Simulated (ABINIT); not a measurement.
System: cubic perovskite-type ZrPbO₃, space group Pm-3m (No. 221), 5 atoms in the cell.

```xyz
5
Lattice="4.2089 0.0000 0.0000 0.0000 4.2089 0.0000 0.0000 0.0000 4.2089" Properties=species:S:1:pos:R:3 pbc="T T T"
Pb    2.1045    2.1045    2.1045
Zr    0.0000    0.0000    0.0000
O     0.0000    2.1045    0.0000
O     0.0000    0.0000    2.1045
O     2.1045    0.0000    0.0000
```

Level of theory: TB-mBJ, JTH PAW LDA v2.0, no spin polarisation, no spin-orbit coupling, 5×5×5 k mesh, 762 eV cutoff; code ABINIT.

What does the calculation give for the electronic structure? The path is Γ–X–M–Γ–R–X.

A wide-gap semiconductor or insulator. The gap along this path is 3.50 eV and direct: both edges lie at X. At M the top valence band lies only 0.02 eV lower. The top valence level at X is a single band, not degenerate (spin aside). The direct gaps are 5.03 eV at Γ, 3.50 eV at X and 5.29 eV at M.

The constant c of TB-mBJ comes from the pseudo density here, which moves gaps by up to 0.3 eV between sets of potentials. The PAW data sets were made with another functional. Spin-orbit coupling is left out, which matters for Pb. ZrPbO3 is cubic only at high temperature; at room temperature it is distorted.

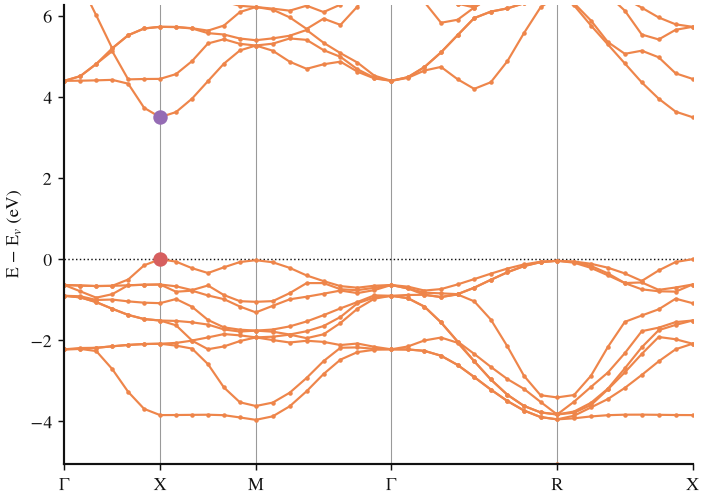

Band structure. Energies are counted from the top of the valence band.

The TB-mBJ band structure behind this (5 atoms in its input) took 20 min on one thread of AMD EPYC 7R43 (Zen 3). The command was `abinit run.abi > log 2>&1`. The host was shared with other jobs, which can slow a run.
